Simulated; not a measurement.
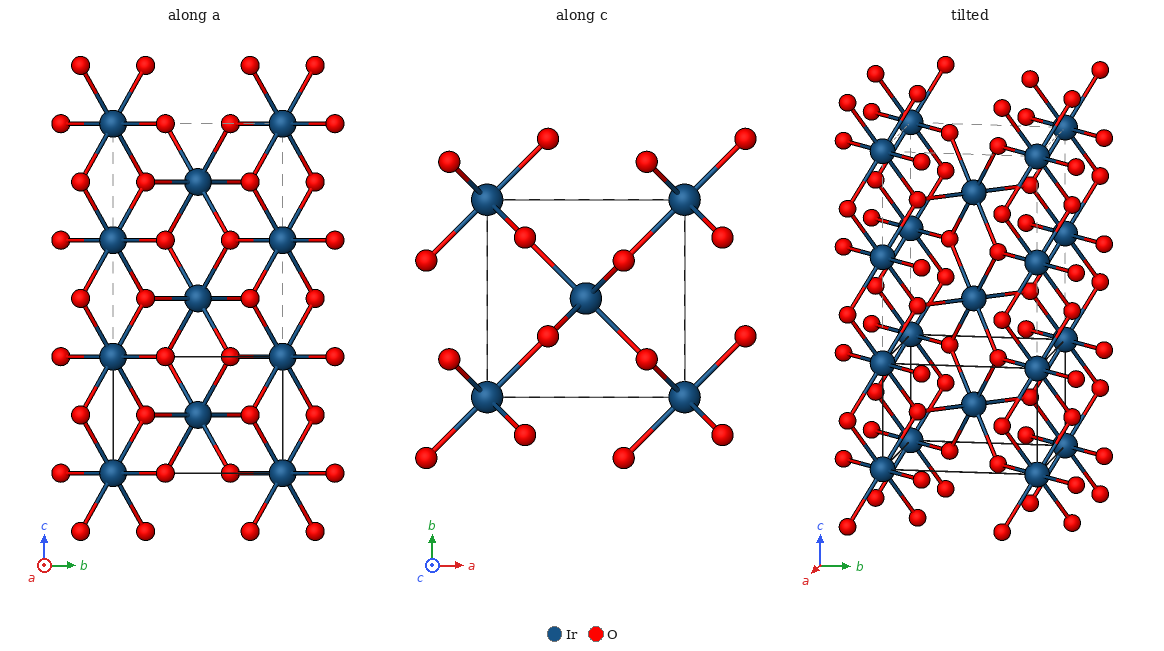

Ball-and-stick drawing of the structure, looking along the a axis, along the c axis and slightly off an axis. The solid box is one conventional unit cell, and 1×1×3 cells are shown. A few atoms beyond the faces are included. Cell: a = 4.709 Å, b = 4.709 Å, c = 3.235 Å, α = 90.00°, β = 90.00°, γ = 90.00°.

In words:

Chemical formula IrO₂. Space group P4_2/mnm (No. 136), lattice primitive tetragonal. The structure is of the kind named rutile. The cell comprises 2 formula units: 2 Ir, 4 O. Each Ir has six O in a distorted octahedral arrangement at about 2.1 Å. The O atoms are each bonded to three Ir at about 2.1 Å. The bonds build a three-dimensional framework.

The structure was taken from a structure as deposited in the Crystallography Open Database. It was relaxed at fixed volume with DFT PBE, scalar-relativistic, plane waves, PAW.

At this level of theory the run's own cell isn't at rest (stretched, at -20 GPa), so its distances can differ from those at equilibrium, the more so the softer the solid.

The PBE fixed-volume relaxation behind this (6 atoms in its input) needed 19 s (wall time) on 4 threads of Arm Neoverse V2, with a peak memory of 0.53 GiB. The host was shared, so the time is rough. The program was a development build.
